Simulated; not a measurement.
# Run report: TiTe2, single-point calculation

TiTe2 (slab, 3 atoms in the cell), computed with DFT PBE+D3(BJ), scalar-relativistic, plane waves, PAW, no spin polarisation.

The structure derives from an entry of the Crystallography Open Database.

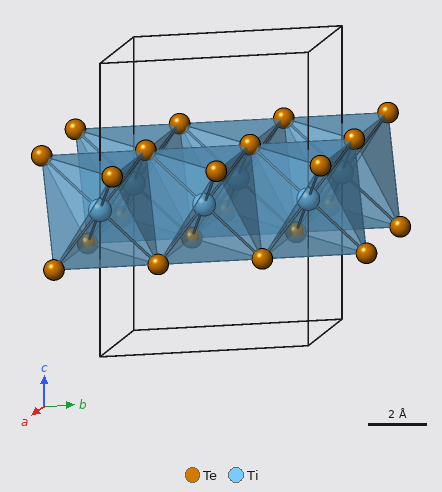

Figure 1. The structure (polyhedral view of the 1 × 2 repeat of the cell, with the vacuum cut short, seen slightly off an axis; polyhedra are completed across the faces of the cell).

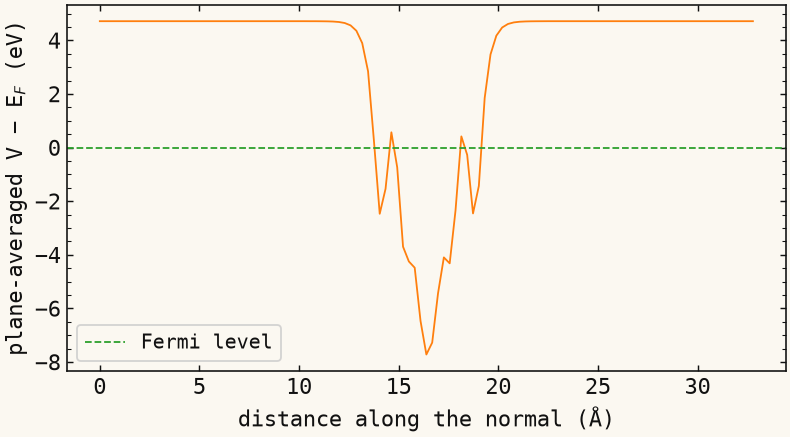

Figure 2. Plane average of the electrostatic potential energy of an electron across the cell, from the Fermi level. The vacuum level lies 4.72 eV above the Fermi level.

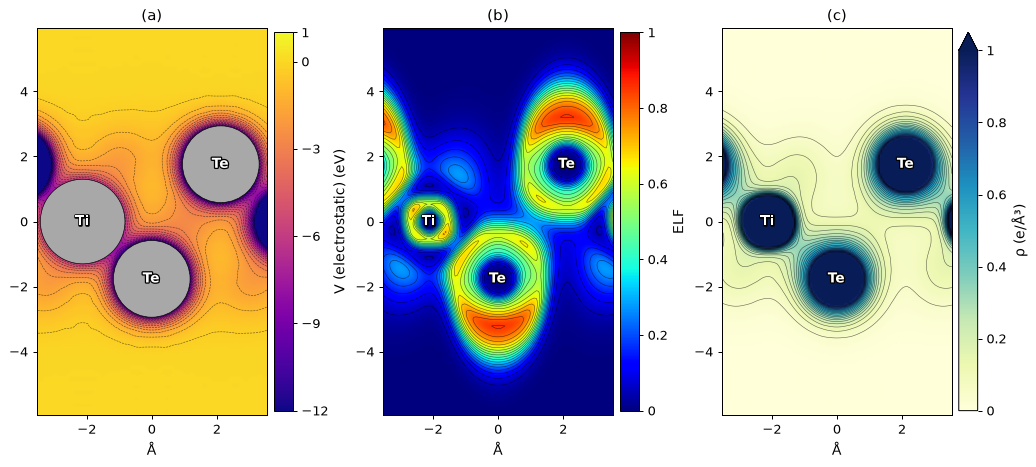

Figure 3. (a) electrostatic potential energy of an electron; (b) electron localisation function; (c) valence pseudo-density on the (110) plane of the calculation cell, a cut from vacuum to vacuum. Grey discs, where drawn, cover atomic cores. Atoms in the plane: Te and Ti. Ti–Te (2.76 Å): ρ is about 0.36 e/Å³ halfway; the ELF is about 0.60 at the midpoint (no shared pair; the contact is polar). The density dies away to nearly zero in the vacuum. The strong features right at Ti lie inside the PAW spheres (semicore, d or f shells) and say nothing about bonding. The plotted fields are those of the smooth pseudo-waves, so they aren't physical inside the PAW spheres.

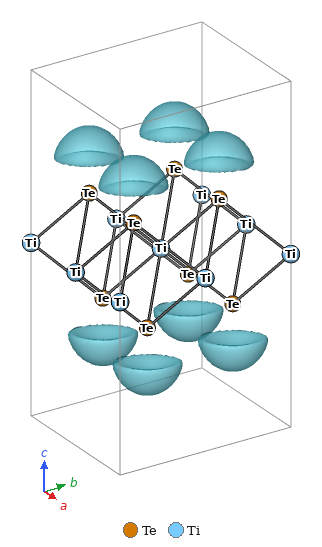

Figure 4. Isosurface of the electron localisation function at 0.75 (cyan), seen slightly off an axis. Core shells and regions of very low density are left out. Sticks mark near contacts. Counts are for one cell; the picture repeats the cell along the surface. Profiles from the grid: Ti–Te (2.76 Å): the ELF is about 0.60 at the midpoint (no shared pair; the contact is polar).

The input and output of the run follow.

Input
```yaml
crystal:
  lattice:
    - [3.6786895053, 0.0, 0.0]
    - [-1.8393447526, 3.1858385642, 0.0]
    - [0.0, 0.0, 32.9236842428]
  atoms:
    - { symbol: Te, position: [0.3333333333, 0.6666666667, 0.4464653861] }
    - { symbol: Ti, position: [0.0, 0.0, 0.5] }
    - { symbol: Te, position: [0.6666666667, 0.3333333333, 0.5535346139] }
  periodic: [true, true, false]
basis:
  ecutwfc: 420
kpoints:
  mp_grid: { grid: [15, 15, 1] }
  band_path:
    path:
      - [0.0, 0.0, 0.0]
      - [0.05, 0.0, 0.0]
      - [0.1, 0.0, 0.0]
      - [0.15, 0.0, 0.0]
      - [0.2, 0.0, 0.0]
      - [0.25, 0.0, 0.0]
      - [0.3, 0.0, 0.0]
      - [0.35, 0.0, 0.0]
      - [0.4, 0.0, 0.0]
      - [0.45, 0.0, 0.0]
      - [0.5, 0.0, 0.0]
      - [0.4833333333, 0.0333333333, 0.0]
      - [0.4666666667, 0.0666666667, 0.0]
      - [0.45, 0.1, 0.0]
      - [0.4333333333, 0.1333333333, 0.0]
      - [0.4166666667, 0.1666666667, 0.0]
      - [0.4, 0.2, 0.0]
      - [0.3833333333, 0.2333333333, 0.0]
      - [0.3666666667, 0.2666666667, 0.0]
      - [0.35, 0.3, 0.0]
      - [0.3333333333, 0.3333333333, 0.0]
      - [0.3, 0.3, 0.0]
      - [0.2666666667, 0.2666666667, 0.0]
      - [0.2333333333, 0.2333333333, 0.0]
      - [0.2, 0.2, 0.0]
      - [0.1666666667, 0.1666666667, 0.0]
      - [0.1333333333, 0.1333333333, 0.0]
      - [0.1, 0.1, 0.0]
      - [0.0666666667, 0.0666666667, 0.0]
      - [0.0333333333, 0.0333333333, 0.0]
      - [0.0, 0.46666667, 0.0]
    npoints: 1
hamiltonian:
  xc: pbe
  dispersion: d3bj
scf:
  occupations: { method: gaussian, width: 0.1 }
  n_extra_bands: 6
output:
  forces: true
  stress: true
  eigenvalues: true
  write_density: true
  write_potential: true
  elf: true
  volumetric_format: npy
```

Launch command:
```bash
dft run input.yaml --threads 1 --pin off --max-ram 2560MiB --backend cpu --events-out ev --progress --plain --runs-dir out
```

Output
```
scf.n_extra_bands = 6 over 22 filled bands (N_el = 44.0): the run solves 28 bands
Engine: dft, x86_64-unknown-linux-gnu
Pseudopotentials: kind: paw
Pseudopotential: Te, paw, valence charge 16, recommended cutoff 420 eV (normal), Te.paw
Pseudopotential: Ti, paw, valence charge 12, recommended cutoff 420 eV (normal), Ti.paw
Functional definition: PBE
  parameter kappa = 0.804
  parameter beta = 0.06672455060314922
  exchange = pbe_x(kappa = kappa, mu = beta*pi^2/3)
  correlation = pbe_c(beta = beta)
Crystal: 3 atoms, lattice volume = 385.856 Å³
Basis set: ecut = 420 eV, 7551 PW (Γ), exchange–correlation on 50×50×450 points (8 copies of the dense FFT grid, shifted against one another)
Bands: 28, of which v1, the nominal top of the filled ones, is band 22 counted from 1 (21 counted from 0)
Symmetry: 12 space group operations
Space group: P-3m1 (ITA 164), of the structure as read, at distance tolerance 7.3e-5 Å
k-points: 27 of 225
Non-local potential: Te, projectors of the file, l = 0: 2, l = 1: 2, l = 2: 2, l = 3: 2
Non-local potential: Ti, projectors of the file, l = 0: 3, l = 1: 2, l = 2: 3, l = 3: 1
PAW form: soft (Blöchl's): semilocal exchange-correlation on the pseudo side does not see the compensation charge
PAW one-centre angular grid: Te, 590 points (default); XC on 64 Gauss nodes
PAW one-centre angular grid: Ti, 590 points (default); XC on 64 Gauss nodes
Initial density: superposition of atomic densities (neutral atoms: chi_scale 0, normalization atom), corrected by the library's trained network
Initial wavefunctions: pseudopotential atomic-orbital guess
Functional: x = pbe(κ = 0.804, μ = 0.2195149727645171), c = pbe(β = 0.06672455060314922)
SCF iter   1: F=—  HF=-16462.723266 eV  |F-HF|=—  |Δ(HF+E_count)|=         —  Δρ=1.65e-3  dr2=2.71e-2  ethr=1.77e-3  ⟨swp⟩=13.1  Hψ=5062  notcnv=0
preconditioner: auto → LDOS  [metal: Δε(μ)=0.022 eV  Ē_g=6.847 eV  σ=0.100 eV  W_gap=0.12  n_scr=18 (ndim 8)  ℏωp=7.6 eV  f_vac=0.766  D(μ)=1.33/eV (n_scr^D=8)  β→1.0]
SCF iter   2: F=—  HF=-16462.725957 eV  |F-HF|=—  |Δ(HF+E_count)|=   2.69e-3  Δρ=1.91e-3  dr2=5.01e-2  ethr=6.15e-5  ⟨swp⟩=3.9  Hψ=2051  notcnv=0  defer=27
SCF iter   3: F=—  HF=-16462.721304 eV  |F-HF|=—  |Δ(HF+E_count)|=   4.65e-3  Δρ=2.85e-4  dr2=1.38e-3  ethr=6.15e-5  ⟨swp⟩=2.4  Hψ=1066  notcnv=0  defer=27
SCF iter   4: F=—  HF=-16462.721175 eV  |F-HF|=—  |Δ(HF+E_count)|=   1.28e-4  Δρ=1.26e-4  dr2=9.88e-5  ethr=3.13e-6  ⟨swp⟩=4.1  Hψ=1595  notcnv=0  defer=27
SCF iter   5: F=—  HF=-16462.721145 eV  |F-HF|=—  |Δ(HF+E_count)|=   3.04e-5  Δρ=2.63e-5  dr2=1.78e-6  ethr=2.25e-7  ⟨swp⟩=3.9  Hψ=1698  notcnv=0  defer=27
SCF iter   6: F=—  HF=-16462.721148 eV  |F-HF|=—  |Δ(HF+E_count)|=   2.82e-6  Δρ=1.17e-5  dr2=6.58e-7  ethr=4.05e-9  ⟨swp⟩=3.2  Hψ=1623  notcnv=0  defer=27
SCF iter   7: F=-16462.721148 eV  HF=-16462.721148 eV  |F-HF|=1.03e-7  |Δ(HF+E_count)|=   8.64e-8  Δρ=2.84e-6  dr2=3.20e-8  ethr=2.27e-10  ⟨swp⟩=23.9  Hψ=8751  notcnv=0
SCF 1 converged in 7 iterations: F = -16462.721148 eV  dr2 = 3.20e-8
  greatest PAW one-centre occupation: 0.999 electrons in one spin orbital (limit 2), on the Ti atom at site 1 (counted from 0), in its partial waves of l = 0
NSCF: frozen V_eff on 31 k-points
WARN: The input density's exchange-correlation potential varies sharply where the density is thin. Do not read a vacuum level from v_tot or v_xc, or from such a field of the output density. On a cell that repeats whose density bears no net charge and no dipole along the vacuum's axis use v_es (v_loc + v_h of the components); under efield.dipole_correction with no amplitude use v_es + v_field, which holds any external_charges[].barrier, or the levels of the report's work_function block, which leave it out; under a non-zero efield.amplitude the vacuum is tilted and has no level; on a cell that repeats and bears such a dipole with no correction it is tilted too, and efield.dipole_correction with no amplitude gives each side of its ramp a level where efield: is served; in a cell that repeats whose density bears a net charge (total_charge, or a fill off its count) it is curved and has none; of a slab under crystal.periodic whose density bears no net charge use v_es, which has a level on each side, short of where the two are joined; of another it falls or rises all the way out and has none; of a slab beside external_charges read slab_vacuum_level instead, which it has where they leave it neutral. The grid or the basis barely resolves most such structure, and the values can differ between equally converged runs; as a rule a tighter scf.convergence.dr2_threshold does not remove it. Where the density itself ripples (under the LDA too) a higher basis.ecutwfc lessens it. The files hold the spikes' plane waves up to the density's cutoff. Files: v_tot and the like, and their columns of v_z.tsv (output.write_potential); v_xc and the like, and their columns of v_comp_z.tsv (output.write_potential_components); where files of the output density stand in their place, no point of their own thin density is over the threshold below, and this is of outcome.potential() and, of a run that writes arrays (npy), the arrays of these names. Measured: with its Gaussian average of σ = 0.25 Å subtracted twice, the exchange-correlation potential is over 0.1 eV at 228 of the grid points where the equally averaged density (valence and model cores) is under 1e-3 e/Å³, and 0.152 eV at the most among them, at an averaged density of 1.7e-7 e/Å³. See output.write_potential in the manual, Limitations
SCF converged after 7 iterations
Free energy (F): -16462.721148 eV
Harris-Foulkes:  -16462.721148 eV  (|F-HF|=1.03e-7)
Internal energy: -16462.714600 eV  (E = F + TS)
E sigma→0 (E₀):  -16462.717874 eV
Entropy (-TS):   -0.006548 eV (-2.183 meV/atom)
Fermi energy:    -4.715598 eV
--- Per-component energies (eV) ---
  E_band       = -1326.529964
  E_kinetic    = 633.653804
  E_local      = -98993.241148  (includes V_loc(G=0)·N_el)
  E_nonlocal   = -611.996342
  E_hartree    = 49453.550974
  E_xc         = -346.576477
  E_vxc        = -330.904326  (∫ρ·V_xc dr)
  E_paw        = -10372.557266  (= ΣΔE_a)
  E_vpaw       = -931.138287  (= ΣTr[D̂ρ^β])
  E_aug_tail   = -0.000244  (compensation charges beyond the density's cutoff)
  E_ewald      = 43775.530974
  E_disp       = -1.078875  (pairwise vdW)
  E_smearing   = -0.006548  (= −TS)
  E_closure    = 0.000000  (closes the sum)
  Σ components = -16462.721148   (vs F -16462.721148, Δ=0.00e0)
--- Forces (eV/Å), atoms counted from 1 ---
  atom   1  Te     0.00000000    -0.00000000    -0.00002358
  atom   2  Ti    -0.00000000     0.00000000     0.00000000
  atom   3  Te     0.00000000     0.00000000     0.00002358
  max |Σ_I F_I| component: 1.16e-18 eV/Å
--- 2D stress c σ (N/m, compression-positive) ---
        0.000412      -0.000000       0.000000
       -0.000000       0.000412       0.000000
        0.000000       0.000000       0.000000
  P = ½ c Tr σ = 0.0004 N/m
--- Band table (eV; the first three rows and the last of 27) ---
  k-point 0: bands = ["-62.1349", "-41.2181", "-41.2181", "-41.2142", "-41.2142", "-41.1651", "-41.1651", "-41.1638", "-41.1638", "-41.1439", "-41.1428", "-38.3807", "-38.3807", "-38.3672", "-16.9696", "-16.1659", "-9.1769", "-6.4040", "-6.1143", "-6.1143", "-4.3280", "-4.2685", "-4.2685", "-3.4051", "-3.4051", "-1.2337", "-1.2337", "-0.6816"]
  k-point 1: bands = ["-62.1347", "-41.2179", "-41.2175", "-41.2144", "-41.2137", "-41.1655", "-41.1654", "-41.1639", "-41.1636", "-41.1436", "-41.1425", "-38.3833", "-38.3812", "-38.3662", "-16.9165", "-16.1292", "-9.1169", "-6.6339", "-6.1073", "-5.9617", "-4.5757", "-4.4146", "-4.3194", "-3.4681", "-3.3126", "-1.5728 (-1.5728°)", "-1.3125", "-0.5887"]
  k-point 2: bands = ["-62.1342", "-41.2174", "-41.2158", "-41.2149", "-41.2122", "-41.1664", "-41.1662", "-41.1643", "-41.1634", "-41.1429", "-41.1417", "-38.3907", "-38.3827", "-38.3633", "-16.7602", "-16.0220", "-8.9409", "-7.0186", "-6.0956", "-5.8421", "-5.3553", "-4.7032", "-4.3665", "-3.4921", "-3.1840", "-2.1481", "-1.4780", "-0.3662"]
  k-point 26: bands = ["-62.1305", "-41.2139", "-41.2077", "-41.2077", "-41.2073", "-41.1698", "-41.1698", "-41.1691", "-41.1658", "-41.1364", "-41.1364", "-38.4208", "-38.4208", "-38.3407", "-14.9621", "-14.9621", "-8.7236", "-8.5180", "-8.5180", "-7.6252", "-6.7705", "-6.7705", "-3.5383", "-3.4991", "-3.4991", "-2.2325", "-2.2325", "0.2771"]
  ° read free of the cell's end (the report's vacuum.weakly_bound_levels)
```

Results in brief

| quantity | value |
| --- | --- |
| outcome | converged |
| electrons treated | 44 |
| free energy | −16462.7211 eV |
| work function, top face | 4.72 eV |
| work function, bottom face | 4.72 eV |
| Fermi energy | −4.716 eV |
| gap on the k-point mesh | none (metallic) |
| work function (upper face) | 4.72 eV |
| largest force (length of the vector) | under 0.001 eV/Å |
| hardware | 1 thread of Intel Xeon @ 2.70GHz, 189 GiB of memory available, shared host |
| wall time | 35 s |
| peak memory | 0.67 GiB |

Warnings of the run: the exchange-correlation potential is rough where the density is thin.
